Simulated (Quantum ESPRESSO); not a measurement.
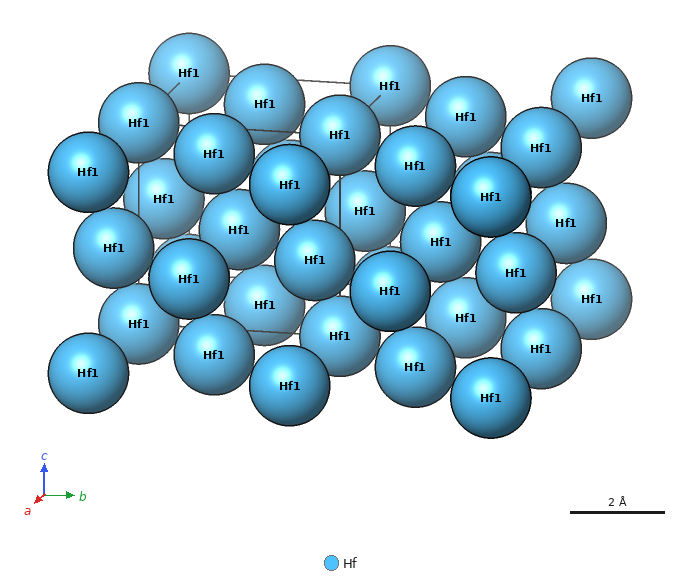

Figure 1. The structure as given in the input (spheres-only view of the cell 4 times as large as that of the calculation, set on its symmetry axes, repeated 2 × 2 × 1, seen slightly off an axis; atoms are numbered from 1 in the order of the input). An atom can appear more than once, as a periodic image.

Hf: band-structure run (part 1 of 2)

Hf (Fm-3m, 1 atom in the cell), computed with Kohn-Sham DFT of a periodic cell, PBEsol, GBRV 1.5 PBEsol, no spin polarisation (Quantum ESPRESSO 7.5).

The structure derives from an entry of the Crystallography Open Database.

What the program printed:
```
This program is part of the open-source Quantum ESPRESSO suite
     for quantum simulation of materials; please cite
         "P. Giannozzi et al., J. Phys.:Condens. Matter 21 395502 (2009);
         "P. Giannozzi et al., J. Phys.:Condens. Matter 29 465901 (2017);
         "P. Giannozzi et al., J. Chem. Phys. 152 154105 (2020);
          URL
     in publications or presentations arising from this work. More details at

     Message from routine setup:
     using ibrav=0 with symmetry is DISCOURAGED, use correct ibrav instead

     K-points division:     npool     =       2
     Subspace diagonalization in iterative solution of the eigenvalue problem:
     a serial algorithm will be used

     G-vector sticks info
     --------------------
     sticks:   dense  smooth     PW     G-vecs:    dense   smooth      PW
     Sum         859     433    151                16889     5985    1139

     Using Slab Decomposition

     bravais-lattice index     =            0
     lattice parameter (alat)  =       5.9329  a.u.
     unit-cell volume          =     147.6677 (a.u.)^3
     number of atoms/cell      =            1
     number of atomic types    =            1
     number of electrons       =        12.00
     number of Kohn-Sham states=           12
     kinetic-energy cutoff     =      45.0000  Ry
     charge density cutoff     =     360.0000  Ry
     scf convergence threshold =      2.0E-10
     mixing beta               =       0.5000
     number of iterations used =            8  plain     mixing
     Exchange-correlation= SLA  PW   PSX  PSC
                           (   1   4  10   8   0   0   0)

     celldm(1)=   5.932897  celldm(2)=   0.000000  celldm(3)=   0.000000
     celldm(4)=   0.000000  celldm(5)=   0.000000  celldm(6)=   0.000000

     crystal axes: (cart. coord. in units of alat)
               a(1) = (   0.000000   0.707107   0.707107 )
               a(2) = (   0.707107   0.000000   0.707107 )
               a(3) = (   0.707107   0.707107   0.000000 )

     reciprocal axes: (cart. coord. in units 2 pi/alat)
               b(1) = ( -0.707107  0.707107  0.707107 )
               b(2) = (  0.707107 -0.707107  0.707107 )
               b(3) = (  0.707107  0.707107 -0.707107 )

     PseudoPot. # 1 for Hf read from file:
     hf_pbesol_v1.uspp.F.UPF
     Pseudo is Ultrasoft + core correction, Zval = 12.0
     Generated by new atomic code, or converted to UPF format
     Using radial grid of  921 points,  8 beta functions with:
                l(1) =   0
                l(2) =   0
                l(3) =   0
                l(4) =   1
                l(5) =   1
                l(6) =   2
                l(7) =   2
                l(8) =   3
     Q(r) pseudized with  6 coefficients,  rinner =    1.200   1.200   1.200
                                                       1.200   1.200   1.200
                                                       1.200

     atomic species   valence    mass     pseudopotential
     Hf               12.00   178.49000     Hf( 1.00)

     48 Sym. Ops., with inversion, found

   Cartesian axes

     site n.     atom                  positions (alat units)
         1        Hf     tau(   1) = (   0.0000000   0.0000000   0.0000000  )

     number of k points=    47  Fermi-Dirac smearing, width (Ry)=  0.0037
                       cart. coord. in units 2pi/alat
        k(    1) = (   0.0000000   0.0000000   0.0000000), wk =   0.0020000
        k(    2) = (   0.0707107   0.0707107  -0.0707107), wk =   0.0160000
        k(    3) = (   0.1414214   0.1414214  -0.1414214), wk =   0.0160000
        k(    4) = (   0.2121320   0.2121320  -0.2121320), wk =   0.0160000
        k(    5) = (   0.2828427   0.2828427  -0.2828427), wk =   0.0160000
        k(    6) = (  -0.3535534  -0.3535534   0.3535534), wk =   0.0080000
        k(    7) = (   0.1414214  -0.0000000   0.0000000), wk =   0.0120000
        k(    8) = (   0.2121320   0.0707107  -0.0707107), wk =   0.0480000
        k(    9) = (   0.2828427   0.1414214  -0.1414214), wk =   0.0480000
        k(   10) = (   0.3535534   0.2121320  -0.2121320), wk =   0.0480000
        k(   11) = (  -0.2828427  -0.4242641   0.4242641), wk =   0.0480000
        k(   12) = (  -0.2121320  -0.3535534   0.3535534), wk =   0.0480000
        k(   13) = (  -0.1414214  -0.2828427   0.2828427), wk =   0.0480000
        k(   14) = (  -0.0707107  -0.2121320   0.2121320), wk =   0.0480000
        k(   15) = (   0.0000000  -0.1414214   0.1414214), wk =   0.0240000
        k(   16) = (   0.2828427  -0.0000000   0.0000000), wk =   0.0120000
        k(   17) = (   0.3535534   0.0707107  -0.0707107), wk =   0.0480000
        k(   18) = (   0.4242641   0.1414214  -0.1414214), wk =   0.0480000
        k(   19) = (  -0.2121320  -0.4949747   0.4949747), wk =   0.0480000
        k(   20) = (  -0.1414214  -0.4242641   0.4242641), wk =   0.0480000
        k(   21) = (  -0.0707107  -0.3535534   0.3535534), wk =   0.0480000
        k(   22) = (   0.0000000  -0.2828427   0.2828427), wk =   0.0240000
        k(   23) = (   0.4242641   0.0000000  -0.0000000), wk =   0.0120000
        k(   24) = (   0.4949747   0.0707107  -0.0707107), wk =   0.0480000
        k(   25) = (  -0.1414214  -0.5656854   0.5656854), wk =   0.0480000
        k(   26) = (  -0.0707107  -0.4949747   0.4949747), wk =   0.0480000
        k(   27) = (  -0.0000000  -0.4242641   0.4242641), wk =   0.0240000
        k(   28) = (   0.5656854  -0.0000000   0.0000000), wk =   0.0120000
        k(   29) = (  -0.0707107  -0.6363961   0.6363961), wk =   0.0480000
        k(   30) = (   0.0000000  -0.5656854   0.5656854), wk =   0.0240000
        k(   31) = (  -0.7071068   0.0000000   0.0000000), wk =   0.0060000
        k(   32) = (   0.2828427   0.1414214   0.0000000), wk =   0.0480000
        k(   33) = (   0.3535534   0.2121320  -0.0707107), wk =   0.0960000
        k(   34) = (  -0.2828427  -0.4242641   0.5656854), wk =   0.0960000
        k(   35) = (  -0.2121320  -0.3535534   0.4949747), wk =   0.0480000
        k(   36) = (   0.4242641   0.1414214  -0.0000000), wk =   0.0480000
        k(   37) = (  -0.2121320  -0.4949747   0.6363961), wk =   0.0960000
        k(   38) = (  -0.1414214  -0.4242641   0.5656854), wk =   0.0960000
        k(   39) = (  -0.0707107  -0.3535534   0.4949747), wk =   0.0960000
        k(   40) = (   0.0000000  -0.2828427   0.4242641), wk =   0.0480000
        k(   41) = (  -0.1414214  -0.5656854   0.7071068), wk =   0.0480000
        k(   42) = (  -0.0707107  -0.4949747   0.6363961), wk =   0.0960000
        k(   43) = (   0.0000000  -0.4242641   0.5656854), wk =   0.0480000
        k(   44) = (  -0.7071068   0.1414214   0.0000000), wk =   0.0240000
        k(   45) = (  -0.1414214  -0.4242641   0.7071068), wk =   0.0480000
        k(   46) = (  -0.0707107  -0.3535534   0.6363961), wk =   0.0480000
        k(   47) = (  -0.7071068   0.2828427   0.0000000), wk =   0.0240000

     Dense  grid:    16889 G-vectors     FFT dimensions: (  36,  36,  36)

     Smooth grid:     5985 G-vectors     FFT dimensions: (  25,  25,  25)

     Initial potential from superposition of free atoms

     starting charge      10.0000, renormalised to      12.0000

     negative rho (up, down):  1.269E-01 0.000E+00
     Starting wfcs are   13 randomized atomic wfcs

     Self-consistent Calculation

     iteration #  1     ecut=    45.00 Ry     beta= 0.50
     Davidson diagonalization with overlap
     ethr =  1.00E-02,  avg # of iterations =  4.1

     negative rho (up, down):  1.106E-01 0.000E+00

     total energy              =    -158.37876574 Ry
     estimated scf accuracy    <       2.33621438 Ry

     iteration #  2     ecut=    45.00 Ry     beta= 0.50
     Davidson diagonalization with overlap
     ethr =  1.00E-02,  avg # of iterations =  2.0

     negative rho (up, down):  1.092E-01 0.000E+00

     total energy              =    -158.49341158 Ry
     estimated scf accuracy    <       0.16769361 Ry

     iteration #  3     ecut=    45.00 Ry     beta= 0.50
     Davidson diagonalization with overlap
     ethr =  1.40E-03,  avg # of iterations =  2.3

     negative rho (up, down):  1.108E-01 0.000E+00

     total energy              =    -158.52974872 Ry
     estimated scf accuracy    <       0.00274913 Ry

     iteration #  4     ecut=    45.00 Ry     beta= 0.50
     Davidson diagonalization with overlap
     ethr =  2.29E-05,  avg # of iterations =  3.0

     negative rho (up, down):  1.108E-01 0.000E+00

     total energy              =    -158.53011255 Ry
     estimated scf accuracy    <       0.00034986 Ry

     iteration #  5     ecut=    45.00 Ry     beta= 0.50
     Davidson diagonalization with overlap
     ethr =  2.92E-06,  avg # of iterations =  2.3

     negative rho (up, down):  1.107E-01 0.000E+00

     total energy              =    -158.53015308 Ry
     estimated scf accuracy    <       0.00000217 Ry

     iteration #  6     ecut=    45.00 Ry     beta= 0.50
     Davidson diagonalization with overlap
     ethr =  1.81E-08,  avg # of iterations =  2.6

     negative rho (up, down):  1.107E-01 0.000E+00

     total energy              =    -158.53015428 Ry
     estimated scf accuracy    <       0.00000103 Ry

     iteration #  7     ecut=    45.00 Ry     beta= 0.50
     Davidson diagonalization with overlap
     ethr =  8.56E-09,  avg # of iterations =  2.0

     negative rho (up, down):  1.107E-01 0.000E+00

     total energy              =    -158.53015440 Ry
     estimated scf accuracy    <       0.00000002 Ry

     iteration #  8     ecut=    45.00 Ry     beta= 0.50
     Davidson diagonalization with overlap
     ethr =  1.95E-10,  avg # of iterations =  2.0

     negative rho (up, down):  1.107E-01 0.000E+00

     total energy              =    -158.53015440 Ry
     estimated scf accuracy    <          1.1E-09 Ry

     iteration #  9     ecut=    45.00 Ry     beta= 0.50
     Davidson diagonalization with overlap
     ethr =  9.16E-12,  avg # of iterations =  2.0

     negative rho (up, down):  1.107E-01 0.000E+00

     End of self-consistent calculation

          k = 0.0000 0.0000 0.0000 (   749 PWs)   bands (ev):

   -46.7842 -15.0340 -15.0340 -15.0340   7.5081  16.2148  16.2148  16.2148
    19.0850  19.0850  26.1265  30.4468

          k = 0.0707 0.0707-0.0707 (   743 PWs)   bands (ev):

   -46.7776 -15.1240 -15.0452 -15.0452   7.8630  15.8685  16.3781  16.3781
    18.9120  18.9120  26.8813  29.0781

          k = 0.1414 0.1414-0.1414 (   760 PWs)   bands (ev):

   -46.7603 -15.3536 -15.0750 -15.0750   8.8225  15.1908  16.6131  16.6131
    18.8240  18.8240  26.9198  29.1030

          k = 0.2121 0.2121-0.2121 (   757 PWs)   bands (ev):

   -46.7389 -15.6264 -15.1112 -15.1112  10.0287  14.7916  16.4349  16.4349
    19.5357  19.5357  25.5830  29.4006

          k = 0.2828 0.2828-0.2828 (   763 PWs)   bands (ev):

   -46.7214 -15.8389 -15.1403 -15.1403  10.8678  15.0759  16.1121  16.1121
    20.6817  20.6817  24.7376  26.9661

          k =-0.3536-0.3536 0.3536 (   754 PWs)   bands (ev):

   -46.7147 -15.9182 -15.1513 -15.1513  11.0958  15.4616  15.9778  15.9778
    21.2884  21.2884  24.4655  25.7519

          k = 0.1414-0.0000 0.0000 (   753 PWs)   bands (ev):

   -46.7754 -15.1221 -15.0649 -15.0649   7.9817  15.6810  16.4969  16.4969
    18.3994  19.2590  27.1655  29.6476

          k = 0.2121 0.0707-0.0707 (   755 PWs)   bands (ev):

   -46.7617 -15.2926 -15.1011 -15.0875   8.7459  15.1016  16.7065  16.8092
    17.9640  19.4004  28.0583  28.9229

          k = 0.2828 0.1414-0.1414 (   764 PWs)   bands (ev):

   -46.7416 -15.5421 -15.1399 -15.1246   9.9156  14.6143  16.2661  16.8261
    18.6752  19.9575  26.6407  30.0122

          k = 0.3536 0.2121-0.2121 (   760 PWs)   bands (ev):

   -46.7228 -15.7651 -15.1695 -15.1663  10.9622  14.6189  15.8169  16.5291
    20.0501  20.9188  25.3205  27.8580

          k =-0.2828-0.4243 0.4243 (   757 PWs)   bands (ev):

   -46.7126 -15.8827 -15.2048 -15.1708  11.3981  14.8959  15.8311  16.2880
    21.3224  21.3667  24.2047  26.6499

          k =-0.2121-0.3536 0.3536 (   759 PWs)   bands (ev):

   -46.7148 -15.8565 -15.2166 -15.1517  11.3309  14.9077  15.7701  16.2894
    20.5120  21.7313  24.5206  26.8841

          k =-0.1414-0.2828 0.2828 (   754 PWs)   bands (ev):

   -46.7286 -15.6962 -15.1993 -15.1159  10.6840  14.6439  15.9428  16.5643
    19.1622  20.9214  25.7831  28.5672

          k =-0.0707-0.2121 0.2121 (   762 PWs)   bands (ev):

   -46.7488 -15.4586 -15.1567 -15.0772   9.5094  14.8333  16.3811  16.9165
    18.1361  19.8130  27.0665  29.8642

          k = 0.0000-0.1414 0.1414 (   763 PWs)   bands (ev):

   -46.7675 -15.2380 -15.0979 -15.0501   8.4250  15.4043  16.5434  16.6512
    18.3027  19.1865  27.9776  28.3719

          k = 0.2828-0.0000 0.0000 (   753 PWs)   bands (ev):

   -46.7524 -15.3427 -15.1453 -15.1453   9.2613  14.5765  16.9200  17.3377
    17.3377  19.7432  29.6538  29.7446

          k = 0.3536 0.0707-0.0707 (   746 PWs)   bands (ev):

   -46.7359 -15.5142 -15.1927 -15.1904  10.2274  14.0832  16.0233  17.6909
    18.3573  20.2311  28.4997  30.9587

          k = 0.4243 0.1414-0.1414 (   752 PWs)   bands (ev):

   -46.7185 -15.6932 -15.2582 -15.2193  11.3281  13.9080  15.3486  17.5176
    19.9150  21.1063  26.1526  29.2600
```

Time and hardware: the PBEsol band structure behind this needed 8.1 s (wall time) on 2 MPI ranks of Arm Neoverse V2. The host was shared with other jobs.
